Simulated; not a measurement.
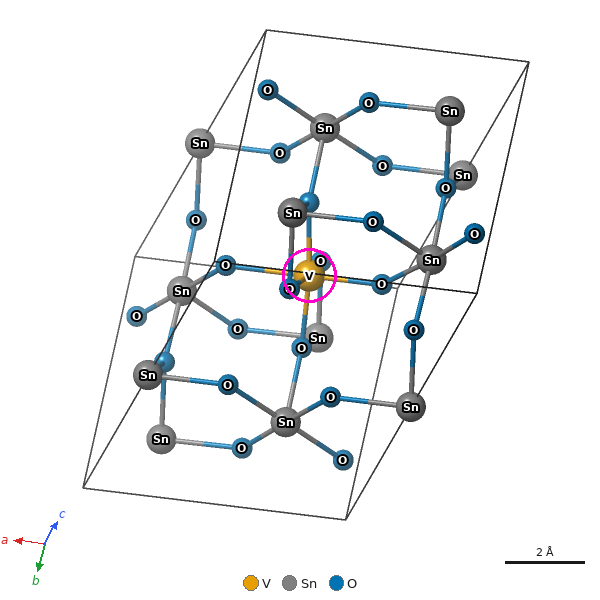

Figure: ball-and-stick view from a general direction. The lines enclose the supercell; boundary atoms appear with their images. The host is SnO2, in a cell of 24 sites, and the cell is neutral. A ring marks the defect's site.

Question: Where does the cell differ from the host, and how?

Answer: Vanadium on a tin site (a substitutional impurity). It is bonded to six O in a distorted octahedral arrangement at about 1.9 to 2.2 Å. Not all metal-metal contacts are counted.

Run with DFT PBE, scalar-relativistic, plane waves, PAW and these settings: a basis cut at 420 eV, a 3×3×3 k-point mesh, Gaussian smearing of 0.01 eV, collinear spins.

Question: Does the calculation give a net moment?

Answer: Yes, 0.9 μB in the cell.

The atoms were relaxed in the host's cell with the program, DFT PBE, scalar-relativistic, plane waves, PAW.
